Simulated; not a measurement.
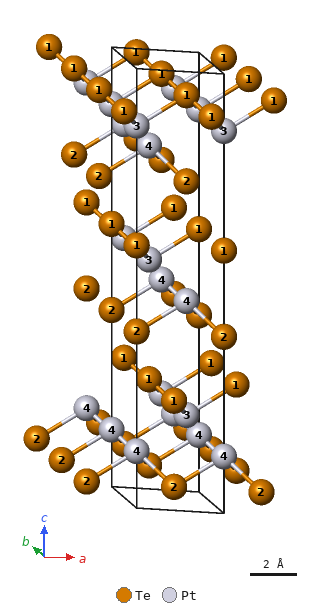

This is a symmetric starting cell of TePt. The picture is a ball-and-stick view of the conventional cell (3 times the calculation's cell), repeated 1 × 2 × 1 with one cell outlined, seen slightly off an axis. Lengths and directions refer to the drawn axes.

Method: DFT PBEsol, scalar-relativistic, plane waves, PAW. (plane-wave cutoff 420 eV; k-point mesh 12 × 12 × 12; occupations gaussian; smearing width 0.1 eV; no spin polarisation)

Change: The cell is strained by +2.3 % along c and +3.8 % across it (volume +10.3 %) and atoms are displaced by up to 0.11 Å (root mean square over those that move 0.10 Å) relative to the cell: Pt4 0.11 Å along −c, Te2 0.10 Å along +c. No relaxation follows. The starting cell wasn't computed here and needn't be at equilibrium, so the pressure needn't be due to the change alone.

> What is the effect?

The pressure is −6.3 GPa (not all of it need come from the change, since the unchanged cell can be under pressure at this level too). The principal stresses (compression positive) are −4.7 GPa along c and −7.1 GPa across it. The largest forces, 1.6 eV/Å, act on Pt3 and Pt4; on Pt3 it points along −c. The forces mostly point back along the displacements (cosine −0.86). The space group stays R-3m (No. 166).

Drawn alike, the variant:

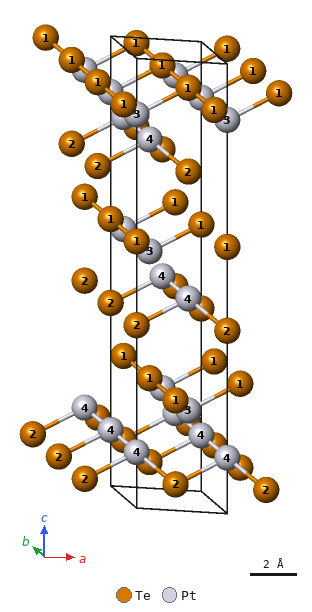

Timing: the PBEsol single point behind this (4 atoms in its input) took 1.7 min (wall time) on one thread (processor not recorded). Command: `dft run input.yaml --threads 1 --pin off --max-ram 1331MiB --backend cpu --events-out ev --progress --plain --runs-dir out`. The program was a development build.
